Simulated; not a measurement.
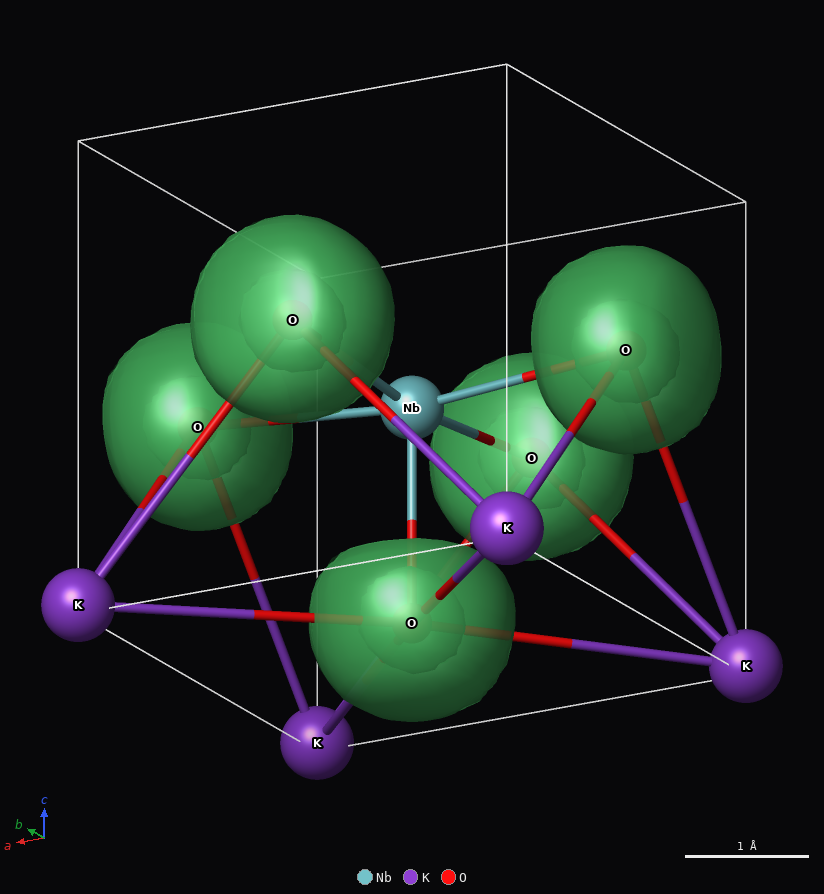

*KNbO3. Isosurface of the ELF at 0.75 (green), seen at an oblique angle. Core shells and regions of very low density are left out. Sticks mark near contacts.*

Space group P4mm; computed pressure about 7 GPa in this cell.

These are results of an electronic-structure code, Kohn-Sham DFT of a periodic cell, RPBE, built-in PAW, not measurements.

Input

```
crystal:
  lattice: { a: 3.996, b: 3.996, c: 4.063, alpha: 90.0, beta: 90.0, gamma: 90.0 }
  space_group: 99
  reduce_to_primitive: true
  atoms:
    - { symbol: Nb, wyckoff: "1b", position: [0.5, 0.5, 0.5] }
    - { symbol: K, wyckoff: "1a", position: [0.0, 0.0, 0.018] }
    - { symbol: O, wyckoff: "2c", position: [0.0, 0.5, 0.54] }
    - { symbol: O, wyckoff: "1b", position: [0.5, 0.5, 0.044] }
hamiltonian:
  xc: rpbe
  pseudopotentials: { kind: paw }
kpoints:
  mp_grid: { grid: [7, 7, 7] }
scf:
  occupations: { method: methfessel_paxton, width: 0.025 }
output:
  forces: true
  stress: true
  eigenvalues: true
  write_density: true
  write_potential: true
  elf: true
  volumetric_format: npy
```

Command:

```sh
dft run input.yaml --threads 2 --pin off --max-ram 5120MiB --backend cpu --events-out ev --progress --plain --runs-dir out
```

Below, planes, directions and counts refer to the conventional cell (a = 4.00 Å, b = 4.00 Å, c = 4.06 Å, α = 90.00°, β = 90.00°, γ = 90.00°).

**Describe the localisation domains.**

The ELF exceeds this value in three regions wrapped around O (the valence shell of each), counted in one cell of 5 atoms. Regions shared between cells count once. Along the contacts the grid gives the following. Nb–O (1.85 Å): the ELF peaks at about 0.80 in the valence shell of O, 0.5 Å from its nucleus, and drops to about 0.30 between the two atoms (no localised pair shows between them). K–O (2.79 Å): the ELF is about 0.05 at the midpoint; an ionic contact with no shared pair.

Run time: the RPBE single point behind this (5 atoms in its input) took 5 s on 2 threads of Arm Neoverse V1, with a peak memory of 0.38 GiB. The host was shared, and the program was a development build.
